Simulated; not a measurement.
# What a change does: single-point calculation on AlN

System: AlN (Imm2, 2 atoms in the cell).
Method of the first run: DFT LDA, scalar-relativistic, plane waves, PAW, no spin polarisation.

The structure derives from a Materials Project entry. Text and figures count atoms from 1; the logs count them from 0 in places.

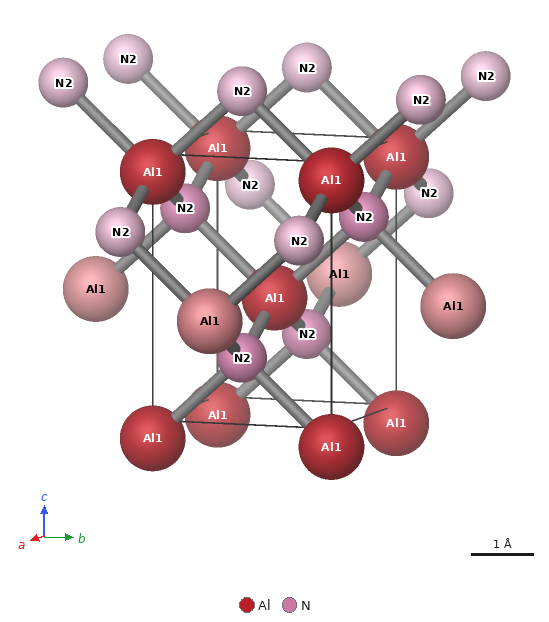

**Figure 1.** The structure (ball-and-stick view of the cell 2 times as large as that of the calculation, set on its symmetry axes, seen slightly off an axis; neighbours outside the cell are drawn fainter; atoms are numbered from 1 in the order of the input). Near neighbours in the crystal (not all of them lie inside the picture): Al has 4 N at 1.74 to 2.08 Å; N has 4 Al at 1.74 to 2.08 Å.

### Input, the first run
```yaml
crystal:
  lattice:
    - [0.0, 2.1839935596, 2.1839935596]
    - [2.1839935596, 0.0, 2.1839935596]
    - [2.1839935596, 2.1839935596, 0.0]
  atoms:
    - { symbol: Al, position: [0.0686815212, -0.0686815212, -0.0686815212] }
    - { symbol: "N", position: [0.75, 0.75, 0.75] }
basis:
  ecutwfc: 420
kpoints:
  mp_grid: { grid: [10, 10, 10] }
hamiltonian:
  xc: lda
scf:
  occupations: { method: gaussian, width: 0.05 }
output:
  forces: true
  stress: true
  eigenvalues: true
```

Command:
```bash
dft run input.yaml --threads 1 --pin off --max-ram 2560MiB --backend cpu --events-out ev --progress --plain --runs-dir out
```

Hardware: 1 thread of Arm Neoverse V2, 112 GiB of memory available, shared host.

### Output, shortened to warnings, some set-up lines, iterations and results (the first run)
```
Basis set: ecut = 420 eV, 411 PW (Γ)
Symmetry: 4 space group operations
k-points: 171 of 1000 (time reversal used)
Initial density: superposition of atomic densities (neutral atoms: chi_scale 0, normalization atom), corrected by the library's trained network
[...]
SCF iter   1: F=—  HF=-889.202564 eV  |F-HF|=—  |Δ(HF+E_count)|=         —  Δρ=8.62e-3  dr2=1.76e-2  ethr=1.77e-3  ⟨swp⟩=5.3  Hψ=10372  notcnv=0
SCF iter   2: F=—  HF=-889.197981 eV  |F-HF|=—  |Δ(HF+E_count)|=   4.58e-3  Δρ=4.80e-3  dr2=2.74e-3  ethr=2.20e-4  ⟨swp⟩=2.4  Hψ=3608  notcnv=0
SCF iter   3: F=—  HF=-889.197106 eV  |F-HF|=—  |Δ(HF+E_count)|=   8.75e-4  Δρ=1.48e-3  dr2=1.94e-4  ethr=3.42e-5  ⟨swp⟩=2.6  Hψ=2162  notcnv=0
SCF iter   4: F=—  HF=-889.197017 eV  |F-HF|=—  |Δ(HF+E_count)|=   8.90e-5  Δρ=1.34e-4  dr2=1.48e-6  ethr=2.43e-6  ⟨swp⟩=2.0  Hψ=1975  notcnv=0
SCF iter   5: F=—  HF=-889.197018 eV  |F-HF|=—  |Δ(HF+E_count)|=   1.82e-7  Δρ=7.90e-6  dr2=6.05e-9  ethr=1.85e-8  ⟨swp⟩=2.0  Hψ=1856  notcnv=0
SCF iter   6: F=-889.197018 eV  HF=-889.197018 eV  |F-HF|=3.79e-11  |Δ(HF+E_count)|=   4.28e-9  Δρ=1.09e-6  dr2=9.31e-11  ethr=7.57e-11  ⟨swp⟩=2.0  Hψ=4164  notcnv=0
SCF 1 converged in 6 iterations: F = -889.197018 eV  dr2 = 9.31e-11
SCF converged after 6 iterations
Free energy (F): -889.197018 eV
Harris-Foulkes:  -889.197018 eV  (|F-HF|=3.79e-11)
Internal energy: -889.197018 eV  (E = F + TS)
E sigma→0 (E₀):  -889.197018 eV
Fermi energy:    8.576663 eV
--- Per-component energies (eV) ---
  E_band       = 13.183864
  E_kinetic    = 159.793203
  E_local      = -227.041096  (includes V_loc(G=0)·N_el)
  E_nonlocal   = 58.275209
  E_hartree    = 77.395731
  E_xc         = -100.680201
  E_vxc        = -107.655731  (∫ρ·V_xc dr)
  E_paw        = -562.318552  (= ΣΔE_a)
  E_vpaw       = -24.979261  (= ΣTr[D̂ρ^β])
  E_aug_tail   = 0.000089  (compensation charges beyond the density's cutoff)
  E_ewald      = -294.757161
  E_core_change = 0.135761  (= ΣΔE_core)
  E_smearing   = -0.000000  (= −TS)
  E_closure    = 0.000000  (closes the sum)
  Σ components = -889.197018   (vs F -889.197018, Δ=0.00e0)
--- Forces (eV/Å), atoms counted from 1 ---
  atom   1  Al     3.87961147     0.00000000    -0.00000000
  atom   2  N     -3.87961464    -0.00000000     0.00000000
  max |Σ_I F_I| component: 3.17e-6 eV/Å
--- Stress (GPa, compression-positive) ---
       -4.213308       0.000000      -0.000000
       -0.000000      12.516512      21.780391
       -0.000000      21.780391      12.516512
  P = ⅓ Tr σ = 6.9399 GPa (69.399 kbar)
```

The input of the second run differs as follows (lines with − go, lines with + come):
```diff
-    - { symbol: Al, position: [0.0686815212, -0.0686815212, -0.0686815212] }
+    - { symbol: Al, position: [0.0343407606, -0.0343407606, -0.0343407606] }
+  mixing: { preconditioner: ldos }
```

Predict how the results change.

With the same functional and potentials, the second run lies 226.3 meV per atom lower. The gap on the mesh goes from 2.52 to 2.86 eV. The pressure goes from 6.94 to −0.87 GPa. The largest force goes from 3.880 to 2.083 eV/Å. The number of SCF iterations is the same.

### Output, shortened to warnings, some set-up lines, iterations and results (the second run)
```
Basis set: ecut = 420 eV, 411 PW (Γ)
Symmetry: 4 space group operations
k-points: 171 of 1000 (time reversal used)
Initial density: superposition of atomic densities (neutral atoms: chi_scale 0, normalization atom), corrected by the library's trained network
[...]
SCF iter   1: F=—  HF=-889.655352 eV  |F-HF|=—  |Δ(HF+E_count)|=         —  Δρ=8.80e-3  dr2=1.84e-2  ethr=1.77e-3  ⟨swp⟩=4.9  Hψ=10166  notcnv=0
SCF iter   2: F=—  HF=-889.665157 eV  |F-HF|=—  |Δ(HF+E_count)|=   9.81e-3  Δρ=1.60e-2  dr2=5.11e-2  ethr=2.31e-4  ⟨swp⟩=2.6  Hψ=4030  notcnv=0  recentre
SCF iter   3: F=—  HF=-889.649762 eV  |F-HF|=—  |Δ(HF+E_count)|=   1.54e-2  Δρ=1.46e-3  dr2=4.74e-4  ethr=2.31e-4  ⟨swp⟩=2.0  Hψ=2713  notcnv=0
SCF iter   4: F=—  HF=-889.649615 eV  |F-HF|=—  |Δ(HF+E_count)|=   1.47e-4  Δρ=5.04e-5  dr2=2.43e-7  ethr=5.93e-6  ⟨swp⟩=2.2  Hψ=1963  notcnv=0
SCF iter   5: F=—  HF=-889.649615 eV  |F-HF|=—  |Δ(HF+E_count)|=   1.39e-7  Δρ=9.33e-6  dr2=9.61e-9  ethr=3.03e-9  ⟨swp⟩=2.3  Hψ=2022  notcnv=0
SCF iter   6: F=-889.649615 eV  HF=-889.649615 eV  |F-HF|=1.13e-10  |Δ(HF+E_count)|=   2.88e-9  Δρ=1.23e-6  dr2=1.62e-10  ethr=1.20e-10  ⟨swp⟩=1.1  Hψ=4129  notcnv=0
SCF 1 converged in 6 iterations: F = -889.649615 eV  dr2 = 1.62e-10
SCF converged after 6 iterations
Free energy (F): -889.649615 eV
Harris-Foulkes:  -889.649615 eV  (|F-HF|=1.13e-10)
Internal energy: -889.649615 eV  (E = F + TS)
E sigma→0 (E₀):  -889.649615 eV
Fermi energy:    8.468028 eV
--- Per-component energies (eV) ---
  E_band       = 13.293169
  E_kinetic    = 159.031648
  E_local      = -224.359850  (includes V_loc(G=0)·N_el)
  E_nonlocal   = 57.703948
  E_hartree    = 76.584723
  E_xc         = -100.560133
  E_vxc        = -107.528183  (∫ρ·V_xc dr)
  E_paw        = -562.063972  (= ΣΔE_a)
  E_vpaw       = -24.724087  (= ΣTr[D̂ρ^β])
  E_aug_tail   = 0.000089  (compensation charges beyond the density's cutoff)
  E_ewald      = -296.121828
  E_core_change = 0.135761  (= ΣΔE_core)
  E_smearing   = -0.000000  (= −TS)
  E_closure    = 0.000000  (closes the sum)
  Σ components = -889.649615   (vs F -889.649615, Δ=0.00e0)
--- Forces (eV/Å), atoms counted from 1 ---
  atom   1  Al     2.08331201     0.00000000    -0.00000000
  atom   2  N     -2.08330660    -0.00000000     0.00000000
  max |Σ_I F_I| component: 5.42e-6 eV/Å
--- Stress (GPa, compression-positive) ---
       -3.665250       0.000000      -0.000000
        0.000000       0.523204       9.944409
       -0.000000       9.944409       0.523204
  P = ⅓ Tr σ = -0.8729 GPa (-8.729 kbar)
```

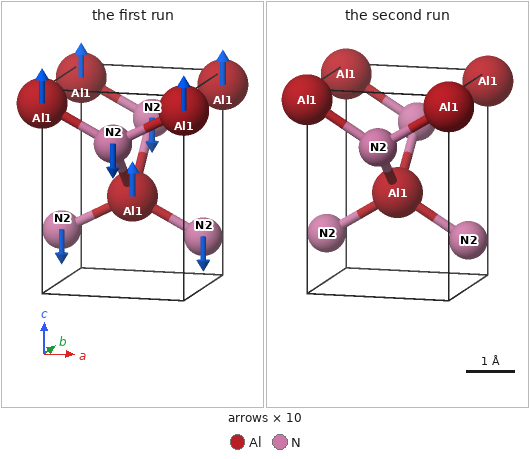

**Figure 2.** The two input geometries at one scale (ball-and-stick view of the cell 2 times as large as that of the calculation, set on its symmetry axes, seen slightly off an axis). The blue arrows on the first give the shifts of the atoms relative to the cell, magnified 10 times. The largest moves, 0.075 Å, are those of Al1 and N2. By element the largest moves are Al 0.075 Å, N 0.075 Å. The lattice vectors keep their values. Among the contacts that change: Al1–N2 2.079 → 1.982 Å.

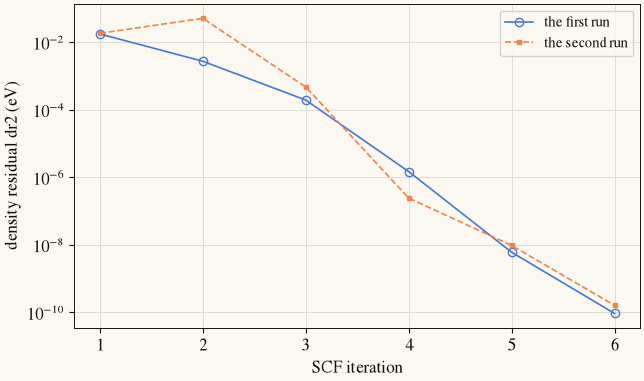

**Figure 3.** Convergence of the two runs: density residual dr2 against the SCF iteration. The first run takes 6 iterations in all, and the second run takes 6.

### The two runs side by side

| quantity | the first run | the second run |
| --- | --- | --- |
| outcome | converged | converged |
| free energy per atom (eV) | −444.5985 | −444.8248 |
| gap on the mesh (eV) | 2.52 | 2.86 |
| pressure (GPa) | 6.94 | −0.87 |
| largest force (eV/Å) | 3.880 | 2.083 |
| SCF iterations | 6 | 6 |
| irreducible k-points | 171 | 171 |
| plane waves at Γ | 411 | 411 |
| wall time (shared host) | 2.6 s | 2.6 s |
